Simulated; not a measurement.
**Nb₂N: density, localisation and related maps**

```
CELL_PARAMETERS angstrom
3.14097 0.00000 0.00000
-1.57049 2.72016 0.00000
0.00000 0.00000 4.84594
ATOMIC_POSITIONS crystal
Nb 0.66667 0.33333 0.25337
Nb 0.33333 0.66667 0.74663
N 0.00000 0.00000 0.50000
```

Space group P-3m1; a cell that goes back to a database of computed crystals (as listed there, or changed since), not necessarily the ambient phase; computed without spin polarisation.

All numbers below come from DFT PBE, scalar-relativistic, plane waves, PAW.

The density is the valence pseudo-density of a PAW calculation; it isn't the true density close to the nuclei.

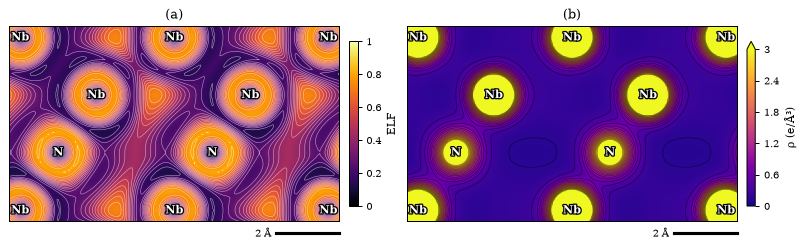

Figure 1. (a) electron localisation function; (b) valence electron density on the (110) plane of the conventional cell.

What do the fields say about this system?

Answer. The section cuts through Nb and N sites. Nb–N (2.17 Å): the density is about 0.6 e/Å³ at the midpoint; the ELF peaks at about 0.80 in the valence shell of N, 0.6 Å from its nucleus, and drops to about 0.20 between the two atoms; no shared electron pair shows on this line. Nb–Nb (3.00 Å): ρ is about 0.25 e/Å³ halfway; the ELF is about 0.20 at the midpoint: no shared electron pair shows on this line. Nb–Nb (3.05 Å): ρ at the midpoint is about 0.24 e/Å³; the ELF is about 0.35 at the midpoint. Between the atoms the lowest density in this plane is 0.13 e/Å³. The ELF has a maximum of about 0.75 in the space between the atoms, 1.9 Å from four Nb atoms, on no atom or two-centre bond. The features right at Nb lie inside the PAW spheres, where the map follows smoothed inner orbitals and isn't to be read closely.

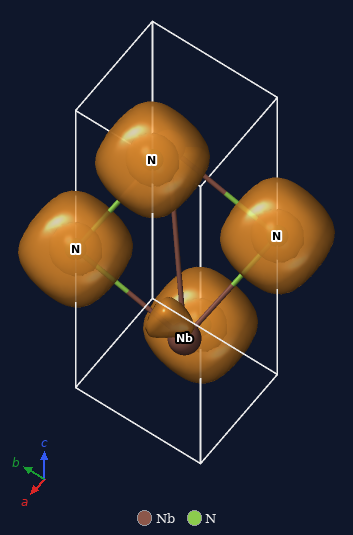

Figure 2. Isosurface of the ELF at 0.65 (orange), seen at an oblique angle. Only the valence region is drawn (cores and ρ < 0.01 e/Å³ removed). Sticks mark near contacts.

What do the ELF domains correspond to?

Answer. The ELF exceeds this value in one region wrapped around N (its valence shell) and two pockets between the atoms, centred on no nucleus (multi-centre or interstitial), counted in one cell of 3 atoms. Any copies at cell faces, edges or corners count once.

Metal or insulator at this level of theory?

Answer. It has no gap at the Fermi level in this calculation; for some compounds with open d or f shells that is a failure of the functional, or of the magnetic order tried, and not a property.

Time and hardware: the PBE cell relaxation behind this (3 atoms in its input) took 42 s on 2 threads of Intel Xeon Platinum 8259CL (Skylake/Cascade Lake), with a peak memory of 0.59 GiB. Launch command: `dft run input.yaml --threads 2 --pin off --max-ram 4096MiB --backend cpu --events-out ev --progress --plain --runs-dir out`. The host was shared, so the time is rough. The program was a development build.
